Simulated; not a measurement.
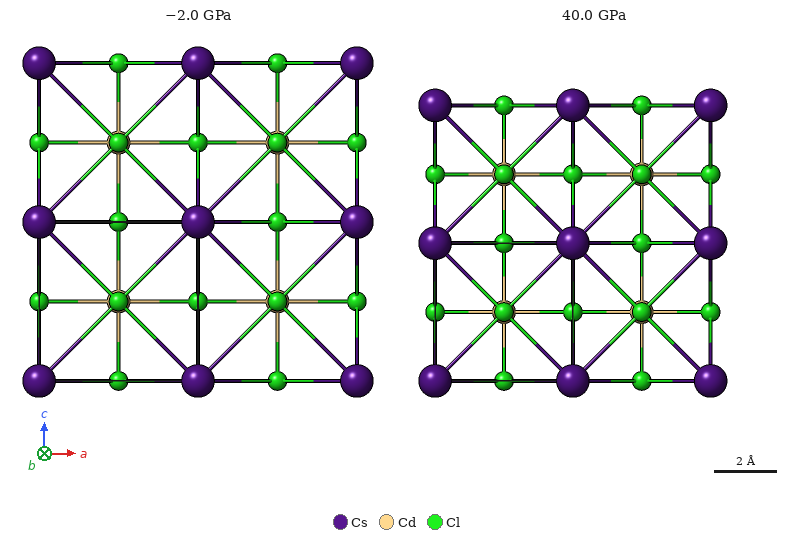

Crystalline CsCdCl$_{3}$ (set up in Pm-3m), relaxed (cell and atoms) at several target pressures. The picture shows the first and the last member. Style: ball-and-stick. Shown: the cell of the calculation, repeated 2 × 1 × 2 with one cell outlined, along the b axis.

Computed with an electronic-structure code: DFT LDA, scalar-relativistic, plane waves, PAW. Settings: plane-wave cutoff 420 eV; k-point mesh 6 × 6 × 6; occupations gaussian; smearing width 0.02 eV; no spin polarisation; cell and atoms relaxed; force threshold 0.008 eV/Å.

```json
{"pressure (GPa)": "−2.0", "volume (Å³/atom)": "28.190", "a (Å)": "5.204", "band gap (eV)": "1.51"}
{"pressure (GPa)": "0.0", "volume (Å³/atom)": "26.721", "a (Å)": "5.112", "band gap (eV)": "1.59"}
{"pressure (GPa)": "2.0", "volume (Å³/atom)": "25.638", "a (Å)": "5.042", "band gap (eV)": "1.65"}
{"pressure (GPa)": "5.0", "volume (Å³/atom)": "?", "a (Å)": "?", "band gap (eV)": "?"}
{"pressure (GPa)": "10.0", "volume (Å³/atom)": "22.820", "a (Å)": "4.850", "band gap (eV)": "1.77"}
{"pressure (GPa)": "20.0", "volume (Å³/atom)": "20.780", "a (Å)": "4.701", "band gap (eV)": "1.82"}
{"pressure (GPa)": "40.0", "volume (Å³/atom)": "18.374", "a (Å)": "4.512", "band gap (eV)": "1.75"}
```

> One row is withheld. What does the calculation give there?

Murnaghan's form V = V₀(1 + B′P/B₀)^(−1/B′), with V₀ = 26.721 Å³ from the row at zero pressure, fits the other rows with B₀ = 43.7 GPa and B′ = 4.28 (largest miss 0.073 Å³). At 5.0 GPa it gives 26.721 × (1 + 4.28 × 5.0/43.7)^(−1/4.28) = 24.345 Å³ per atom. The calculation gives 24.375 Å³/atom (a = 4.958 Å). The estimate is 0.030 Å³/atom too low. For the gap a parabola through the rows 0.0, 2.0, 10.0 gives 1.72 eV, and the calculation 1.71 eV (semilocal gaps, lower than measured ones as a rule). From the first member to the last: Cl–Cs 3.680 → 3.191 Å, Cd–Cl 2.602 → 2.256 Å.

The whole series:

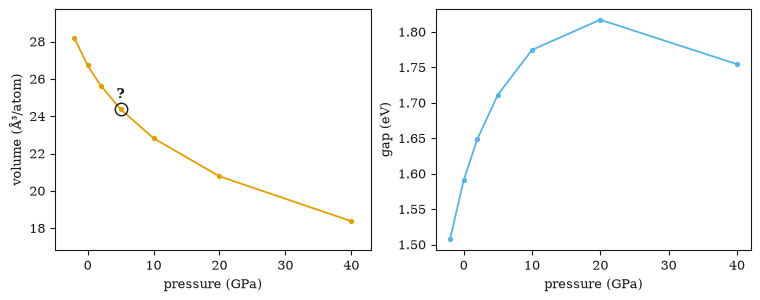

Whether another phase lies lower wasn't checked.

Cost: 7 of the runs behind this (inputs of 5 atoms) needed 6.9 to 22 s of wall time each (median 7.9 s), on one thread of Arm Neoverse V1 or virtual AMD Turin (Zen 5). Of these: LDA cell relaxation, 22 s. Launch command: `dft run input.yaml --threads 1 --pin off --max-ram 2560MiB --backend cpu --events-out ev --progress --plain --runs-dir out`. The hosts were shared, so the times are rough. The program was a development build.
